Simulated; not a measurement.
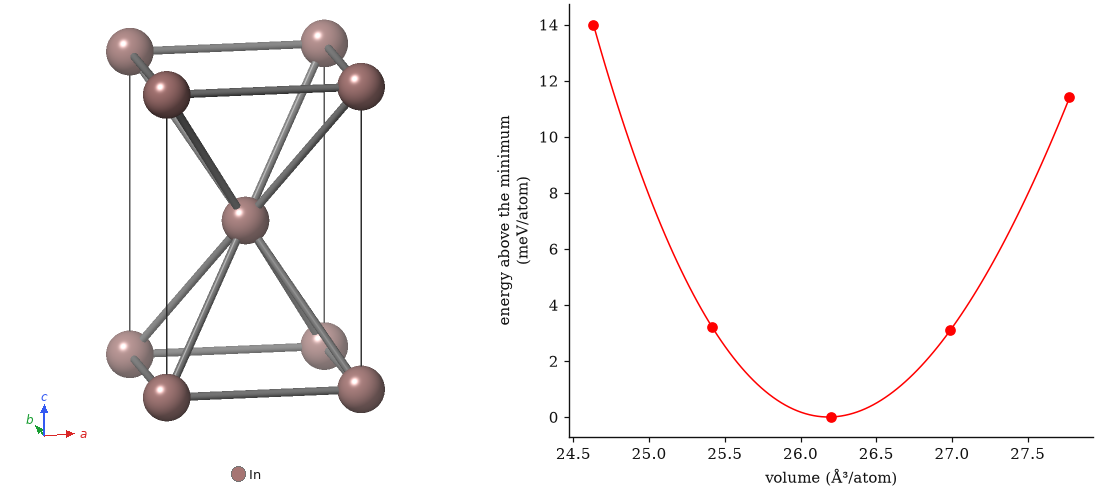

The figure shows the energy above the minimum against volume for In, space group I4/mmm (No. 139). The conventional cell is drawn beside the plot.

The given structure:
```xyz
1
Lattice="-1.6102 1.6102 2.5267 1.6102 -1.6102 2.5267 1.6102 1.6102 -2.5267" Properties=species:S:1:pos:R:3 pbc="T T T"
In    0.0000    0.0000    0.0000
```

Computed with an electronic-structure code: third-order Birch-Murnaghan fit to density functional energies at scaled volumes of the given relaxed cell, shape and atoms relaxed at each volume (as far as symmetry leaves them free); energies count from the fitted minimum; plane waves with PAW datasets, Γ-centred k mesh. Level: r2SCAN, no spin polarisation.

```csv
setting,value
wave cutoff,500 eV
k mesh,18×18×18
occupations,Gaussian
smearing width,0.1 eV
```

From this curve and the settings, what does the calculation give for the pressure at the same points?

The pressure falls from 3.10 GPa at volume 24.631 Å³/atom to −2.10 GPa at 27.775 Å³/atom, and changes sign near 26.20 Å³/atom.

```csv
volume (Å³/atom),pressure (GPa)
24.631,3.10
25.417,1.41
26.203,0.00
26.989,-1.16
27.775,-2.10
```

Wall-clock times, where recorded: r2SCAN fixed-volume relaxation (4 runs), 39 to 53 s each; r2SCAN cell relaxation, 2.7 min. They ran on one thread of Arm Neoverse V1. This isn't a like-for-like benchmark. The hosts were shared, and the program was a development build.
